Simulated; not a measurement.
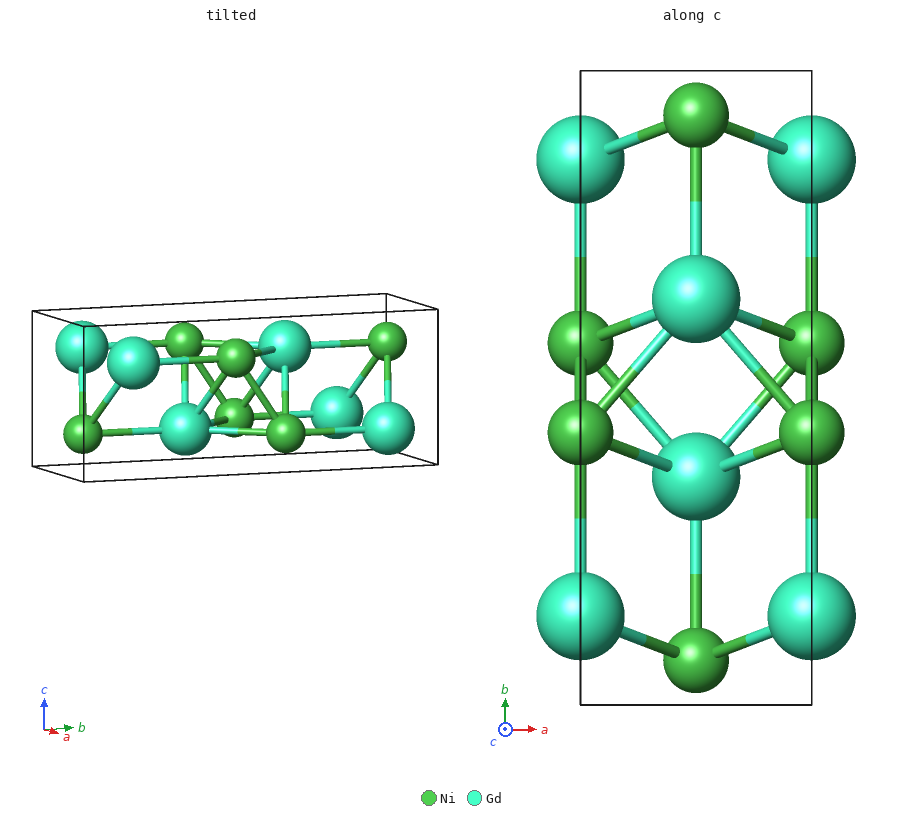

Ball-and-stick drawing of the structure, looking slightly off an axis and along the c axis. Atoms at the boundary of the conventional unit cell (the box) are drawn once for each face, edge or corner they touch. Cell: a = 3.81 Å, b = 10.47 Å, c = 4.30 Å, α = 90.00°, β = 90.00°, γ = 90.00°.

Shown is a structure as deposited in the Crystallography Open Database, scaled to 104.1 % of the listed volume, as it stood before any relaxation. The program was used for an electronic-structure calculation on it.

Caption:

Its composition is GdNi. Its lattice is base-centred orthorhombic, its space group Cmcm (No. 63). With Z = 4, the cell contains 4 Gd, 4 Ni. Ni is coordinated by seven Gd and two Ni (about 2.9 to 3.0 Å to Gd, 2.6 Å to Ni). Around each Gd lie seven Ni at about 2.9 to 3.0 Å. The bonds build a three-dimensional framework.

The calculation used DFT, PAW plane waves, PBE+U, with plane waves up to 420 eV, k-points about 0.37 Å⁻¹ apart, Methfessel-Paxton smearing of 0.14 eV, U_eff = 5.79 eV on Ni d, collinear spins.

Which atoms carry magnetic moments in this run, and how do they order?

The state reached is ferromagnetic. Sizes: Gd 7.0 μB; net moment 29.1 μB in the run's cell of 8 atoms.

What does the calculation say: metal or gapped?

A metal: bands cross the Fermi level.

How charged are the atoms, by the Bader scheme?

Gd +1.26 e; Ni -1.26 e.

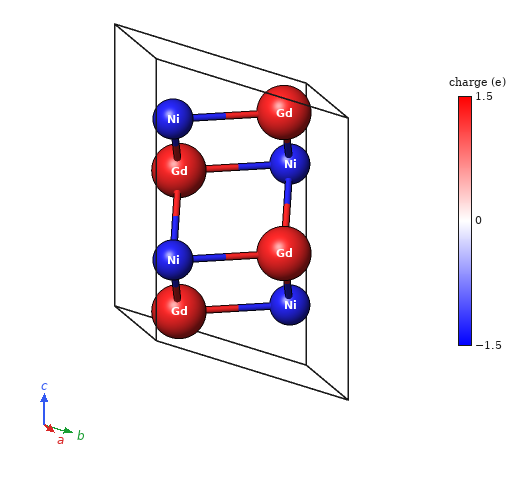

The atoms coloured by those charges. The run's cell of 8 atoms is drawn in a reduced setting, so axes and origin can differ from the first picture.

Can this geometry be taken as optimised?

No. The largest force is 0.15 eV/Å, on Gd. The pressure is -1.2 GPa, so the cell would contract.

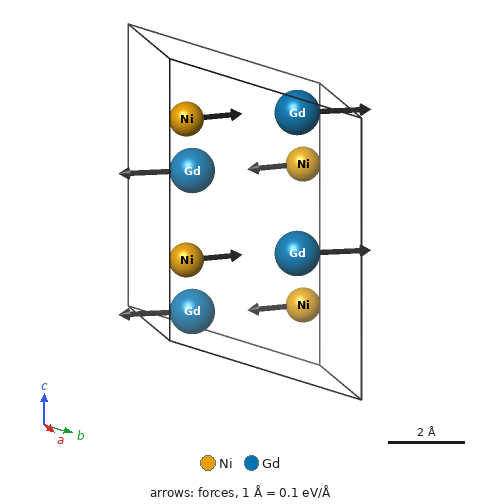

The forces as arrows. The run's cell of 8 atoms is drawn in a reduced setting, so axes and origin can differ from the first picture.

Run time: the run behind this (8 atoms in its input) took 1.8 min (wall time) on one thread (processor not recorded). The program was a development build.
